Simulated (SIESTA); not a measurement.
**A series of single points on TiB$_{2}$**

System: TiB$_{2}$ (P6/mmm, 3 atoms in the cell).
Method: Kohn-Sham DFT of a periodic cell, PBEsol, PseudoDojo 0.4 standard, converted to PSML, no spin polarisation (SIESTA 5.4.2).

The 7 runs differ only in the geometry, by an even scaling of the cell at fixed fractional positions. The structure derives from an entry of the Crystallography Open Database.

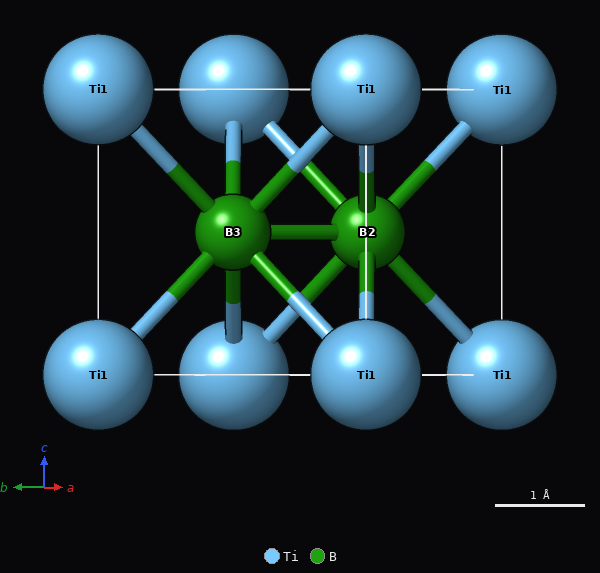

Figure 1. The structure of run 4 (ball-and-stick view of the cell of the calculation, seen at an oblique angle; atoms are numbered from 1 in the order of the input). An atom can appear more than once, as a periodic image.

**Input of run 4**
```
SystemName                      TiB2
SystemLabel                     TiB2
NumberOfSpecies                 2
NumberOfAtoms                   3
%block ChemicalSpeciesLabel
  1  22 Ti
  2   5 B
%endblock ChemicalSpeciesLabel

LatticeConstant                 1.0 Ang
%block LatticeVectors
     3.0292000000     0.0000000000     0.0000000000
    -1.5146000000     2.6233641531     0.0000000000
     0.0000000000     0.0000000000     3.2284000000
%endblock LatticeVectors
AtomicCoordinatesFormat         Fractional
%block AtomicCoordinatesAndAtomicSpecies
     0.0000000000     0.0000000000     0.0000000000  1  Ti
     0.6666666667     0.3333333333     0.5000000000  2  B
     0.3333333333     0.6666666667     0.5000000000  2  B
%endblock AtomicCoordinatesAndAtomicSpecies

%block kgrid.MonkhorstPack
   10   0   0  0.0
    0  10   0  0.0
    0   0   8  0.0
%endblock kgrid.MonkhorstPack
XC.Functional                   GGA
XC.Authors                      PBEsol
PAO.BasisSize                   DZP
PAO.EnergyShift                 0.003 Ry
Mesh.Cutoff                     800 Ry
OccupationFunction              FD
ElectronicTemperature           0.05 eV
MaxSCFIterations                120
SCF.MustConverge                false
SCF.Mixer.Method                Pulay
SCF.Mixer.Weight                0.25
SCF.Mixer.History               8
SCF.DM.Tolerance                5.0e-05
SCF.H.Tolerance                 1.0e-03 eV
WriteForces                     true
Charge.Mulliken                 end
%block PAO.Basis
  Ti 5
  n=3 0 2
    3.151 0.000
  n=4 0 2
    8.703 0.000
  n=3 1 2
    3.568 0.000
  n=4 1 1
    8.703
  n=3 2 2
    6.267 0.000
%endblock PAO.Basis
```

Command:
```bash
siesta TiB2.fdf > TiB2.out 2>&1
```

Run 2 differs from it as follows:
```diff
-     3.0292000000     0.0000000000     0.0000000000
-    -1.5146000000     2.6233641531     0.0000000000
-     0.0000000000     0.0000000000     3.2284000000
+     2.9882598462     0.0000000000     0.0000000000
+    -1.4941299231     2.5879089399     0.0000000000
+     0.0000000000     0.0000000000     3.1847676243
```

**Results, with one run withheld**

| run | volume per atom (Å³) | free energy per atom, from the lowest run given (meV) | pressure (GPa) |
| --- | --- | --- | --- |
| 1 | 8.039 | 19.50 | 15.10 |
| 2 | 8.210 | ? | ? |
| 3 | 8.381 | 0.46 | 3.13 |
| 4 | 8.552 | 0.00 | −2.14 |
| 5 | 8.723 | 4.90 | −6.96 |
| 6 | 8.894 | 14.65 | −11.23 |
| 7 | 9.065 | 28.83 | −15.23 |

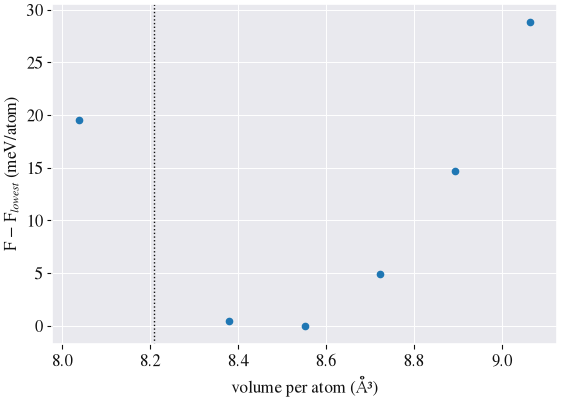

Figure 2. Free energy per atom of the runs given; the dotted line marks run 2.

Estimate the energy of run 2 from the others.

A cubic polynomial in V^(−2/3) (the Birch–Murnaghan form), fitted to the 6 runs given, misses them by at most 0.01 meV per atom. With x = V^(−2/3) − 0.23827 Å⁻², it reads F = 0.81838 − 1177.3 x + 2.667e+05 x² − 2.0606e+05 x³ (meV per atom). At run 2 it gives 6.76 meV per atom, and the run itself gives 6.79. The slope of the fit gives a pressure −dF/dV of 8.83 GPa there, and the run prints 8.82 GPa. The fit has its minimum at 8.480 Å³ per atom, where V d²F/dV² gives 258 GPa. Cell shape and fractional positions are held, so this is the stiffness under even scaling; the relaxed bulk modulus wasn't computed.

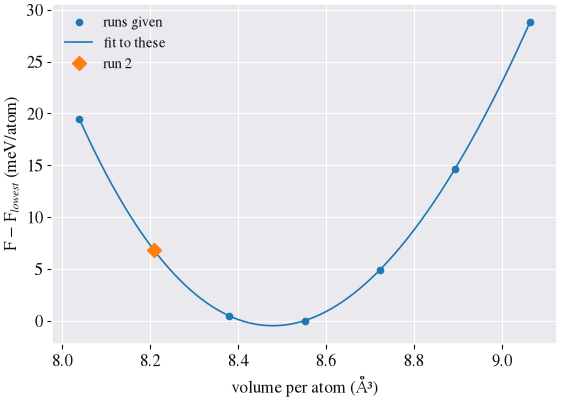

Figure 3. The fit and the withheld run.

**Some lines of the output (run 2)**
```
[...]
outcell: Cell volume (Ang**3)        :     24.6289
stepf: Fermi-Dirac step function
siesta: Etot    =     -1771.275268
siesta: FreeEng =     -1771.280006
        iscf     Eharris(eV)        E_KS(eV)     FreeEng(eV)     dDmax    Ef(eV) dHmax(eV)
siesta: E_KS(eV) =            -1776.3240
siesta: E_KS - E_eggbox =     -1776.3240
siesta: Etot    =     -1776.323993
siesta: FreeEng =     -1776.330180
siesta:         Fermi =      -8.810086
siesta: Cell volume =         24.628905 Ang**3
    Orbital volume contribution        =           3.474685 eV
```

Notes: Points of doubt noted for this run: mulliken charges of long orbitals. With a small basis of atomic orbitals these values can differ much from converged plane-wave results.

Cost: 7 timed runs behind this (PBEsol single point; inputs of 3 atoms) needed 2.3 to 2.9 min of wall time each (median 2.6 min), on one thread of Arm Neoverse V2. Launch command of the longest: `siesta < TiB2.fdf > TiB2.out 2>&1`. The hosts were shared, so the times are rough.
